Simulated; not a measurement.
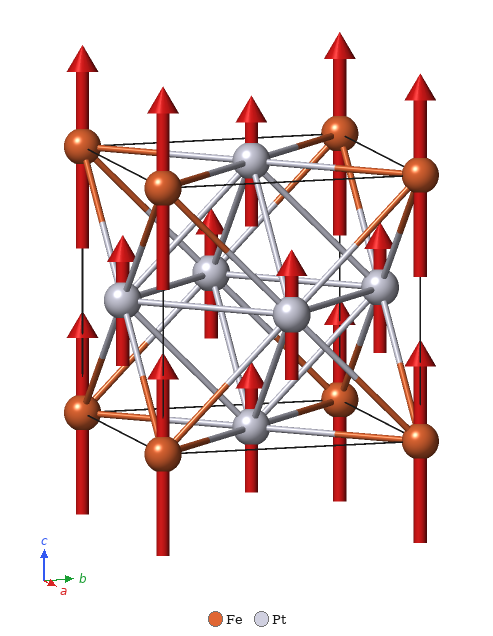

An orthographic ball-and-stick view of the structure, slightly off an axis. Thin lines show the simulation cell, with boundary atoms drawn in all their periodic places. Arrows are the site magnetic moments above 0.25 μB; longer means larger, and red and blue are up and down (without spin-orbit coupling the axis itself is arbitrary).

This is the state reached for FePt$_{3}$. Electronic-structure method: DFT PBE, scalar-relativistic, plane waves, PAW. Parameters: a kinetic-energy cutoff of 420 eV, 10×10×10 k-mesh, Gaussian smearing of 0.05 eV, collinear spins.

> Classify the order and state the moments.

Ferromagnetic (within this cell). Site moments: 1 Fe +3.3 μB and 3 Pt +0.4 μB. The net spin moment of the whole cell is 4.3 μB.

It goes back to a structure as deposited in the Crystallography Open Database. Earlier steps of the study, as a rule a relaxation of our own, may have changed the cell and positions, so they can lie some per cent off the listed ones. A calculation with the program used it as input.

At this level of theory the run's own cell isn't at rest (compressed, at 6 GPa), so its distances can differ from those at equilibrium, the more so the softer the solid, and its magnetic state may change on relaxation.

The PBE single point behind this (4 atoms in its input) needed 7.6 s on 4 threads of Arm Neoverse V2, with a peak memory of 0.54 GiB. The command was `dft run input.yaml --threads 4 --pin off --max-ram 7168MiB --backend cpu --events-out ev --progress --plain --runs-dir out`. The host was shared, and the program was a development build.
